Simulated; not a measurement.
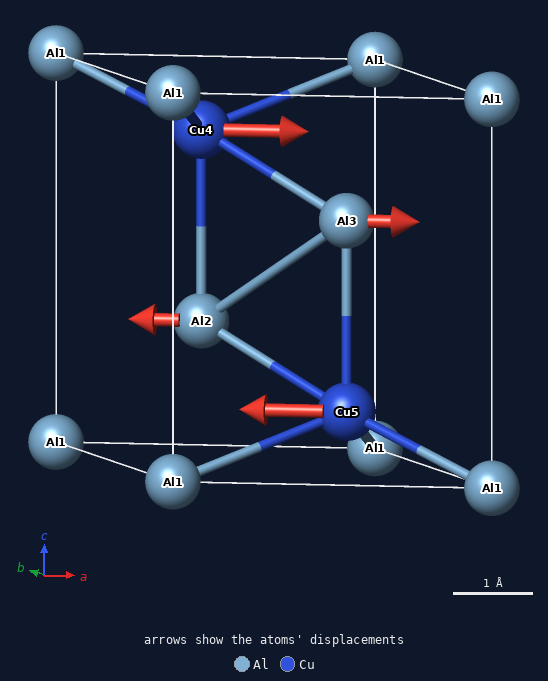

The lowest optical mode of a crystal of Al3Cu2, space group P-3m1 (No. 164), at the zone centre. The red arrows are the displacements of the atoms (eigenvector over the root of the mass), of arbitrary overall length and sign. Style: ball-and-stick. Shown: the cell of the calculation, slightly off an axis.

Theory: DFT PBEsol, scalar-relativistic, plane waves, PAW.

Input file:
```yaml
crystal:
  lattice:
    - [4.1010445752, 0.0, 0.0]
    - [-2.0505222876, 3.5516087841, 0.0]
    - [0.0, 0.0, 4.9855871857]
  atoms:
    - { symbol: Al, position: [0.0, 0.0, 0.0] }
    - { symbol: Al, position: [0.3333333333, 0.6666666667, 0.3517106672] }
    - { symbol: Al, position: [0.6666666667, 0.3333333333, 0.6482893328] }
    - { symbol: Cu, position: [0.3333333333, 0.6666666667, 0.842840828] }
    - { symbol: Cu, position: [0.6666666667, 0.3333333333, 0.157159172] }
basis:
  ecutwfc: 420
kpoints:
  mp_grid: { grid: [12, 12, 8] }
hamiltonian:
  xc: pbesol
scf:
  occupations: { method: fermi_dirac, width: 0.15 }
output:
  eigenvalues: true
phonons:
  method: dfpt
  eigenvectors: true
  qmesh: [3, 3, 2]
  temperatures: { t_max: 1000, t_step: 100 }
  qpath:
    path:
      - [[0.0, 0.0, 0.0], [0.5, 0.0, 0.0], [0.33333333, 0.33333333, 0.0], [0.0, 0.0, 0.0], [0.0, 0.0, 0.5], [0.5, 0.0, 0.5], [0.33333333, 0.33333333, 0.5], [0.0, 0.0, 0.5]]
      - [[0.5, 0.0, 0.5], [0.5, 0.0, 0.0]]
      - [[0.33333333, 0.33333333, 0.5], [0.33333333, 0.33333333, 0.0]]
    npoints: 8
```

Run as
```bash
dft run input.yaml --threads 4 --pin off --max-ram 12288MiB --backend cpu --events-out ev --progress --plain --runs-dir out
```

The frequencies depend somewhat on the k-mesh and the smearing.

Question: Is the structure stable against all modes at this point?

Answer: Yes: this softest mode has a real frequency, and so have all others here. That speaks for this wave vector alone: the rest of the zone isn't judged here. This is the E_g mode (doubly degenerate; one member of the set is drawn) at 15.6 meV, the lowest optical level, Raman-active by symmetry. The Al (1a) atoms stay at rest; atoms of one kind move against one another, with no net shift of any sublattice; the kinetic energy is shared as Cu 86 %, Al 14 %.

Time and hardware: the PBEsol phonon run behind this took 22 min of wall time on 4 threads of AMD EPYC 7R43 (Zen 3), with a peak memory of 3.3 GiB. The host was shared, and the program was a development build.
